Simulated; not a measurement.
# A series of single points on Ag

System: Ag (2 atoms in the cell).
Method: DFT PBEsol, scalar-relativistic, plane waves, PAW, no spin polarisation.

The 8 runs differ only in the geometry, by a strain of the cell at fixed fractional positions. Against run 4, the strain is εxx = −0.98 η and εyy = η. The structure derives from an entry of the Crystallography Open Database.

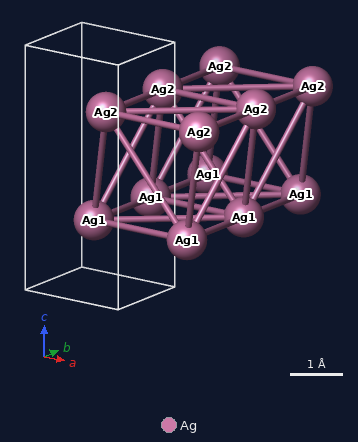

Figure 1. The structure of run 4 (ball-and-stick view of the cell of the calculation, repeated 2 × 3 × 1, seen slightly off an axis; atoms are numbered from 1 in the order of the input). An atom can appear more than once, as a periodic image.

### Input of run 4
```yaml
crystal:
  lattice:
    - [2.9592980612, 0.0, 0.0]
    - [-1.4796490306, 2.512078243, 0.0]
    - [0.0, 0.0, 4.79]
  atoms:
    - { symbol: Ag, position: [0.3333333333, 0.6666666667, 0.25] }
    - { symbol: Ag, position: [0.6666666667, 0.3333333333, 0.75] }
basis:
  ecutwfc: 420
kpoints:
  mp_grid: { grid: [18, 18, 10] }
hamiltonian:
  xc: pbesol
scf:
  occupations: { method: gaussian, width: 0.15 }
output:
  forces: true
  stress: true
  eigenvalues: true
```

Command:
```bash
dft run input.yaml --threads 1 --pin off --max-ram 2560MiB --backend cpu --events-out ev --progress --plain --runs-dir out
```

Lattice vectors (Å) and fractional positions of run 4:
```
   2.959298    0.000000    0.000000
  -1.479649    2.512078    0.000000
   0.000000    0.000000    4.790000
Ag  0.333333  0.666667  0.250000
Ag  0.666667  0.333333  0.750000
```

Run 2 differs from it as follows:
```diff
-    - [2.9592980612, 0.0, 0.0]
-    - [-1.4796490306, 2.512078243, 0.0]
+    - [3.0325480132, 0.0, 0.0]
+    - [-1.5162740066, 2.4486419237, 0.0]
```

### Results, with one run withheld

| run | strain parameter η (%) | free energy per atom, from the lowest run given (meV) | pressure (GPa) |
| --- | --- | --- | --- |
| 1 | −3.0303 | 7.70 | −5.89 |
| 2 | −2.5253 | ? | ? |
| 3 | −2.0202 | 4.21 | −6.08 |
| 4 | 0.0000 | 0.00 | −6.28 |
| 5 | 2.0202 | 0.01 | −6.28 |
| 6 | 3.0303 | 1.74 | −6.20 |
| 7 | 4.0404 | 4.94 | −6.05 |
| 8 | 5.0505 | 9.78 | −5.82 |

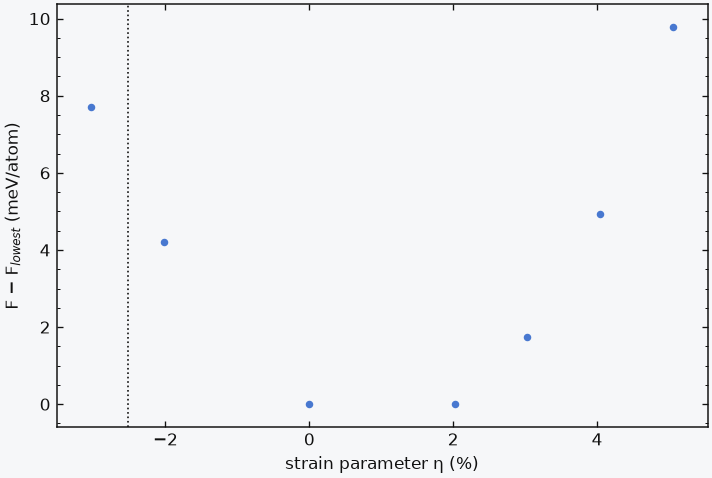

Figure 2. Free energy per atom of the runs given; the dotted line marks run 2.

Estimate the energy of run 2 from the others.

A cubic polynomial in the coordinate, fitted to the 7 runs given, misses them by at most 0.07 meV per atom. With x = η − 1.2987, it reads F = −0.58142 + 0.28557 x + 0.5873 x² + 0.018686 x³ (meV per atom). At run 2 it gives 5.87 meV per atom, and the run itself gives 5.87. The fit has its minimum at η = 1.0527 %.

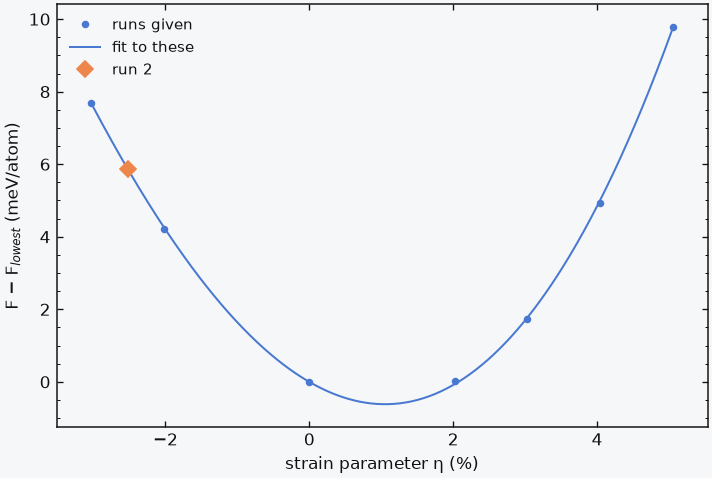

Figure 3. The fit and the withheld run.

### Output, shortened to warnings, some set-up lines, iterations and results (run 2)
```
Basis set: ecut = 420 eV, 689 PW (Γ), exchange–correlation on 48×40×72 points (8 copies of the dense FFT grid, shifted against one another)
Symmetry: 8 space group operations
k-points: 546 of 3240
Initial density: superposition of atomic densities (neutral atoms: chi_scale 0, normalization atom), corrected by the library's trained network
[...]
SCF iter   1: F=—  HF=-15044.433849 eV  |F-HF|=—  |Δ(HF+E_count)|=         —  Δρ=9.80e-3  dr2=3.21e-2  ethr=1.77e-3  ⟨swp⟩=4.4  Hψ=45271  notcnv=0
SCF iter   2: F=—  HF=-15044.425654 eV  |F-HF|=—  |Δ(HF+E_count)|=   8.20e-3  Δρ=2.57e-3  dr2=2.15e-3  ethr=8.46e-5  ⟨swp⟩=2.2  Hψ=23359  notcnv=0
SCF iter   3: F=—  HF=-15044.425077 eV  |F-HF|=—  |Δ(HF+E_count)|=   5.77e-4  Δρ=1.06e-3  dr2=2.27e-4  ethr=5.65e-6  ⟨swp⟩=2.3  Hψ=16683  notcnv=0
SCF iter   4: F=—  HF=-15044.425053 eV  |F-HF|=—  |Δ(HF+E_count)|=   2.33e-5  Δρ=1.83e-4  dr2=6.41e-6  ethr=5.98e-7  ⟨swp⟩=2.9  Hψ=24419  notcnv=0
SCF iter   5: F=—  HF=-15044.425047 eV  |F-HF|=—  |Δ(HF+E_count)|=   6.16e-6  Δρ=4.57e-5  dr2=7.47e-7  ethr=1.69e-8  ⟨swp⟩=2.7  Hψ=23716  notcnv=0
SCF iter   6: F=-15044.425047 eV  HF=-15044.425047 eV  |F-HF|=4.23e-9  |Δ(HF+E_count)|=   9.78e-8  Δρ=7.45e-6  dr2=2.06e-8  ethr=2.63e-10  ⟨swp⟩=5.3  Hψ=51139  notcnv=0
SCF 1 converged in 6 iterations: F = -15044.425047 eV  dr2 = 2.06e-8
SCF converged after 6 iterations
Free energy (F): -15044.425047 eV
Harris-Foulkes:  -15044.425047 eV  (|F-HF|=4.23e-9)
Internal energy: -15044.417499 eV  (E = F + TS)
E sigma→0 (E₀):  -15044.421273 eV
Entropy (-TS):   -0.007548 eV (-3.774 meV/atom)
Fermi energy:    16.220645 eV
--- Per-component energies (eV) ---
  E_band       = -504.338195
  E_kinetic    = 1053.261785
  E_local      = -4523.325257  (includes V_loc(G=0)·N_el)
  E_nonlocal   = 165.414153
  E_hartree    = 2045.322238
  E_xc         = -366.532592
  E_vxc        = -467.611116  (∫ρ·V_xc dr)
  E_paw        = -7669.288808  (= ΣΔE_a)
  E_vpaw       = -822.718995  (= ΣTr[D̂ρ^β])
  E_aug_tail   = 0.000598  (compensation charges beyond the density's cutoff)
  E_ewald      = -5749.915092
  E_core_change = 0.645478  (= ΣΔE_core)
  E_smearing   = -0.007548  (= −TS)
  E_closure    = 0.000000  (closes the sum)
  Σ components = -15044.425047   (vs F -15044.425047, Δ=0.00e0)
--- Forces (eV/Å), atoms counted from 1 ---
  atom   1  Ag     0.00000000    -0.06490948     0.00000000
  atom   2  Ag     0.00000000     0.06490948     0.00000000
  max |Σ_I F_I| component: 0.00e0 eV/Å
--- Stress (GPa, compression-positive) ---
       -7.776180       0.000000       0.000000
        0.000000      -4.205871       0.000000
        0.000000       0.000000      -5.986706
  P = ⅓ Tr σ = -5.9896 GPa (-59.896 kbar)
```

Time and hardware: 8 timed runs behind this (PBEsol single point; inputs of 2 atoms) took 25 to 33 s of wall time each (median 32 s), on one thread of Intel Xeon at 2.5 GHz (Skylake/Cascade Lake). The hosts were shared, so the times are rough. The program was a development build.
